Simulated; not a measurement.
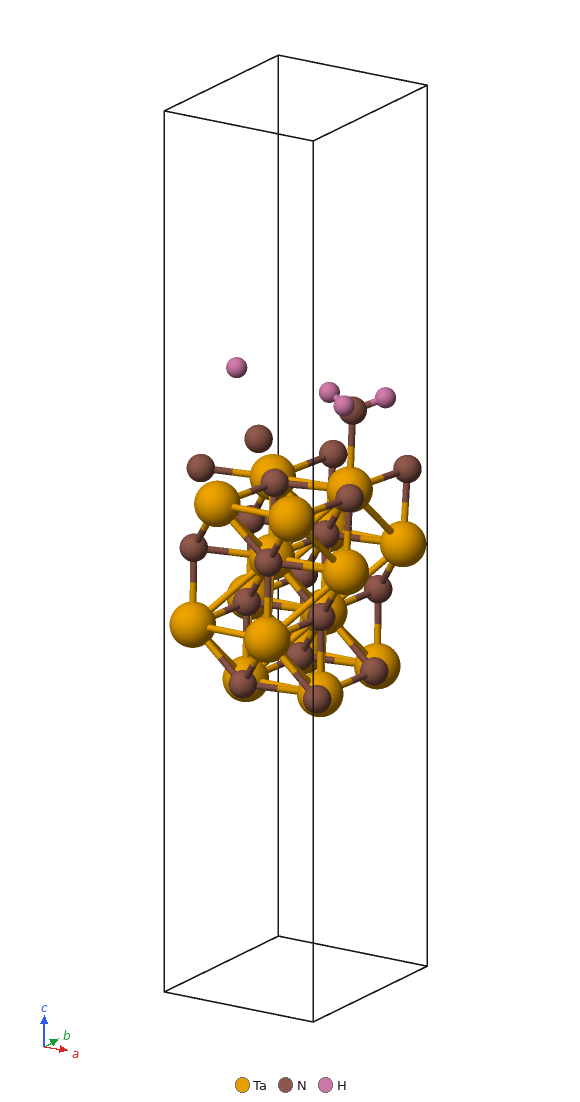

An orthographic ball-and-stick view of the structure, slightly off an axis. The lines enclose the simulation cell; boundary atoms appear with their images.

Explain the picture.

- The structure is one of Ta16H3N17.
- Cell content 16 Ta, 3 H, 17 N; Z = 1.
- Every H atom has one N as neighbours.
- The contacts within bonding distance build Ta16H3N17 layers parallel to (001).

The initial geometry was a structure based on an entry of the Crystallography Open Database, from which, or from its relaxed cell, a slab was cut and an adsorbate added. The atoms were relaxed in a fixed cell with DFT PBE, scalar-relativistic, plane waves, PAW, but for 16 held in place.

Time and hardware: the PBE relaxation behind this (36 atoms in its input) took 20 min of wall time on 4 threads of Arm Neoverse V2, with a peak memory of 4.3 GiB. The host was shared, so the time is rough. The program was a development build.
